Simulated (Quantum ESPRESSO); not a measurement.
**Relaxation of cell and atoms, with input and output: AgAu**

AgAu (P-6m2, 2 atoms in the cell), computed with Kohn-Sham DFT of a periodic cell, PBEsol with rVV10, GBRV 1.5 PBEsol, no spin polarisation (Quantum ESPRESSO 7.5).

The structure derives from a Materials Project entry.

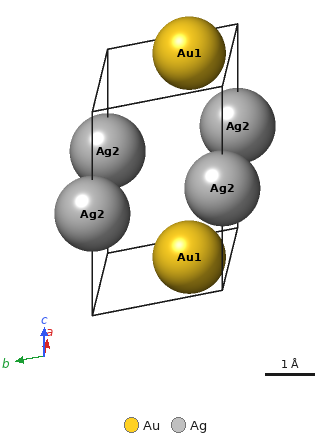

Figure 1. The structure as given in the input (spheres-only view of the cell of the calculation, seen at an oblique angle; atoms are numbered from 1 in the order of the input).

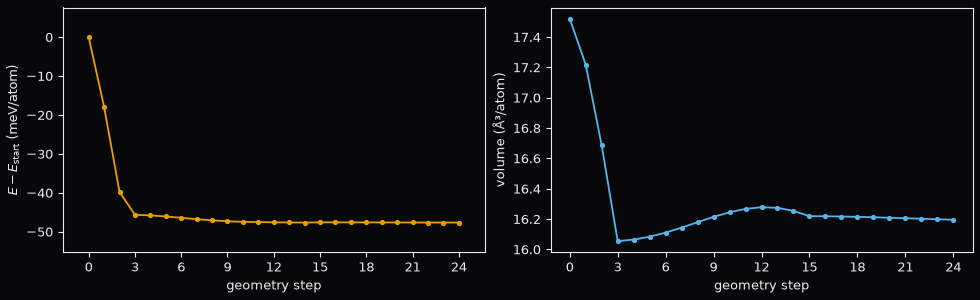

Figure 2. Progress of the relaxation, step by step (steps are counted from 0).

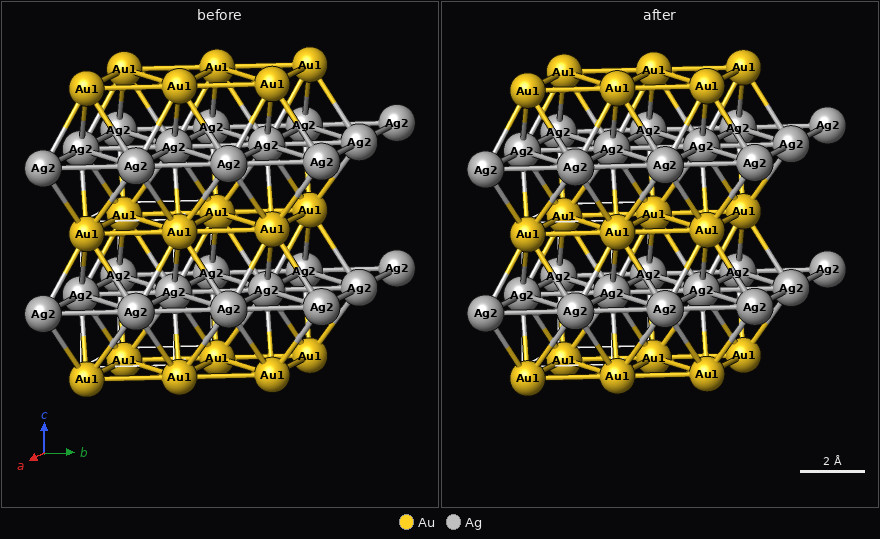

Figure 3. Before (left) and after (right) the relaxation, at one scale (ball-and-stick view of the cell of the calculation, repeated 2 × 3 × 2, seen slightly off an axis). The atoms keep their places relative to the cell (all moves are under 0.005 Å). The volume changes by −7.6 %, with a = b 2.935 → 2.837 Å (−3.3 %), c 4.697 → 4.647 Å (−1.1 %). Among the contacts that change: Au1–Au1 2.935 → 2.837 Å, Ag2–Ag2 2.935 → 2.837 Å, Au1–Ag2 2.896 → 2.843 Å. The space group stays P-6m2 (No. 187). Over 24 geometry steps the energy falls by 47.6 meV per atom. All forces vanish by symmetry, so only the cell relaxes. (Atoms are counted from 1 in the order of the input.)

The input and output of the run follow.

**Input file**
```python
import numpy as np
from ase.calculators.espresso import Espresso, EspressoProfile
from ase.io import read

atoms = read('POSCAR')

input_data = {
    'control': {'calculation': 'scf', 'prefix': 'pwscf', 'outdir': './tmp', 'tprnfor': True, 'tstress': True, 'disk_io': 'low'},
    'system': {'ecutwfc': 56.0, 'ecutrho': 448.0, 'nbnd': 22, 'input_dft': 'sla+pw+psx+psc+vv10', 'occupations': 'smearing', 'smearing': 'fd', 'degauss': 0.00367493},
    'electrons': {'conv_thr': 4e-10, 'electron_maxstep': 120, 'mixing_beta': 0.5},
}
pseudopotentials = {'Ag': 'ag_pbesol_v1.4.uspp.F.UPF', 'Au': 'au_pbesol_v1.uspp.F.UPF'}
profile = EspressoProfile(command='mpirun -n 2 pw.x -nk 2', pseudo_dir='pseudo')
dft = Espresso(profile=profile, input_data=input_data, pseudopotentials=pseudopotentials, kpts=(10, 10, 6), koffset=(0, 0, 0))
atoms.calc = dft

from ase.optimize import FIRE
from ase.filters import FrechetCellFilter
done = FIRE(FrechetCellFilter(atoms), trajectory='opt.traj').run(fmax=0.02, steps=30)
print('converged', done)
print('cell (A)', np.round(atoms.cell.cellpar(), 5))
print(f'energy {atoms.get_potential_energy():.8f} eV')
print('forces (eV/A)')
print(np.round(atoms.get_forces(), 6))
print('stress (eV/A^3, Voigt)')
print(np.round(atoms.get_stress(), 8))
print(f'Fermi level {dft.get_fermi_level():.4f} eV')
```

**File POSCAR**
```
AgAu
1.0
    2.9351665953      0.0000000000      0.0000000000
   -1.4675832977      2.5419288359      0.0000000000
    0.0000000000      0.0000000000      4.6969050500
Au Ag
1 1
Direct
    0.6666666667      0.3333333333      0.0000000000
    0.0000000000      0.0000000000      0.5000000000
```

Launched with:
```bash
OMP_NUM_THREADS=1 python run.py
```

**Log**
```
Step          Energy          fmax
FIRE:    0    -5579.047052        1.237260
FIRE:    1    -5579.082944        1.010501
FIRE:    2    -5579.126601        0.558752
FIRE:    3    -5579.138324        0.306146
FIRE:    4    -5579.138629        0.291672
FIRE:    5    -5579.139184        0.265332
FIRE:    6    -5579.139874        0.227064
FIRE:    7    -5579.140574        0.180390
FIRE:    8    -5579.141187        0.127773
FIRE:    9    -5579.141653        0.072967
FIRE:   10    -5579.141925        0.081051
FIRE:   11    -5579.142084        0.094994
FIRE:   12    -5579.142189        0.094937
FIRE:   13    -5579.142263        0.078194
FIRE:   14    -5579.142310        0.081694
FIRE:   15    -5579.142190        0.067565
FIRE:   16    -5579.142195        0.066386
FIRE:   17    -5579.142206        0.063506
FIRE:   18    -5579.142223        0.059314
FIRE:   19    -5579.142238        0.054020
FIRE:   20    -5579.142258        0.048116
FIRE:   21    -5579.142274        0.040845
FIRE:   22    -5579.142290        0.033041
FIRE:   23    -5579.142296        0.024526
FIRE:   24    -5579.142313        0.016239
converged True
cell (A) [  2.83704   2.83704   4.64705  90.       90.      120.     ]
energy -5579.14231300 eV
forces (eV/A)
[[-0. -0.  0.]
 [ 0.  0.  0.]]
stress (eV/A^3, Voigt)
[-0.00100263 -0.00100263  0.00093009 -0.          0.         -0.        ]
Fermi level 17.3460 eV
```

**Results in brief**

```json
{"quantity": "outcome", "value": "converged"}
{"quantity": "space group (tolerance 0.01 Å)", "value": "P-6m2 (187)"}
{"quantity": "electrons treated", "value": "30"}
{"quantity": "free energy", "value": "−5579.1428 eV"}
{"quantity": "Fermi energy", "value": "17.346 eV"}
{"quantity": "gap on the k-point mesh", "value": "none (metallic)"}
{"quantity": "pressure", "value": "0.06 GPa"}
{"quantity": "final volume", "value": "32.39 Å³"}
{"quantity": "largest force (length of the vector) at the end", "value": "under 0.001 eV/Å"}
{"quantity": "final cell", "value": "a = 2.837 Å, b = 2.837 Å, c = 4.647 Å, α = 90.00°, β = 90.00°, γ = 120.00°"}
{"quantity": "hardware", "value": "2 threads of Arm Neoverse V2, 24 GiB of memory available, shared host"}
{"quantity": "wall time", "value": "8 min (CPU time 16 min)"}
{"quantity": "peak memory", "value": "0.38 GiB"}
```

Further notes kept with the run: rVV10 parameter b fitted to another functional. Points of doubt noted for this run: rvv10 parameter b fitted to another functional. Spin–orbit coupling is left out, which matters for Au.
